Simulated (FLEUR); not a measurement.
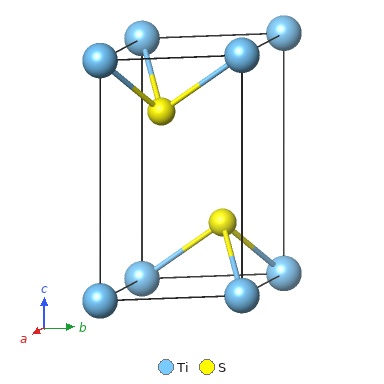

System: TiS₂, space group P-3m1 (No. 164). The picture shows the conventional cell.

Structure:
```cif
data_structure
_symmetry_space_group_name_H-M 'P 1'
_symmetry_Int_Tables_number 1
_cell_length_a 3.4120
_cell_length_b 3.4120
_cell_length_c 5.6950
_cell_angle_alpha 90.000
_cell_angle_beta 90.000
_cell_angle_gamma 120.000
_cell_volume 57.42
loop_
_atom_site_label
_atom_site_type_symbol
_atom_site_fract_x
_atom_site_fract_y
_atom_site_fract_z
_atom_site_occupancy
Ti1 Ti 0.00000 0.00000 0.00000 1
S1 S 0.66667 0.33333 0.75000 1
S2 S 0.33333 0.66667 0.25000 1
```

Computed with FLEUR MaX-R8.1 (later development tree): all-electron LAPW DFT, no spin polarisation; energies at scaled volumes of the given cell, shape and fractions fixed, counted from the fit's minimum, third-order Birch-Murnaghan fit. Level: PBE.

```json
{"setting": "k mesh", "value": "9×9×5"}
{"setting": "occupations", "value": "Fermi–Dirac"}
{"setting": "smearing width", "value": "0.05 eV"}
{"setting": "potentials", "value": "all electron"}
{"setting": "program settings", "value": "basis FLAPW, kmax 5.08 1/bohr"}
```

What does the calculation give for the energy against volume? The volume takes the values 17.99, 18.37, 18.76, 19.14, 19.52, 19.90, 20.29 Å³/atom.

A third-order Birch–Murnaghan fit gives V0 = 19.22 Å³/atom, B0 = 95.7 GPa and B′ = 4.0. The energy is 26.17 meV/atom at volume 17.99 Å³/atom and 16.19 meV/atom at 20.29 Å³/atom; the lowest computed point is at volume 19.14 Å³/atom (0.10 meV/atom).

```json
{"volume (Å³/atom)": "17.99", "energy (meV/atom)": "26.17"}
{"volume (Å³/atom)": "18.37", "energy (meV/atom)": "11.98"}
{"volume (Å³/atom)": "18.76", "energy (meV/atom)": "3.47"}
{"volume (Å³/atom)": "19.14", "energy (meV/atom)": "0.10"}
{"volume (Å³/atom)": "19.52", "energy (meV/atom)": "1.38"}
{"volume (Å³/atom)": "19.90", "energy (meV/atom)": "6.88"}
{"volume (Å³/atom)": "20.29", "energy (meV/atom)": "16.19"}
```

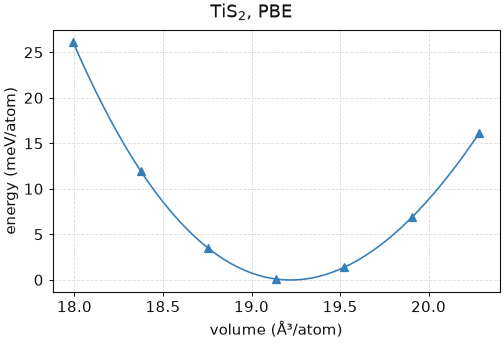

Limits of the calculation: shape and atomic fractions are frozen while scaling, which makes layered, chain and framework solids too stiff.
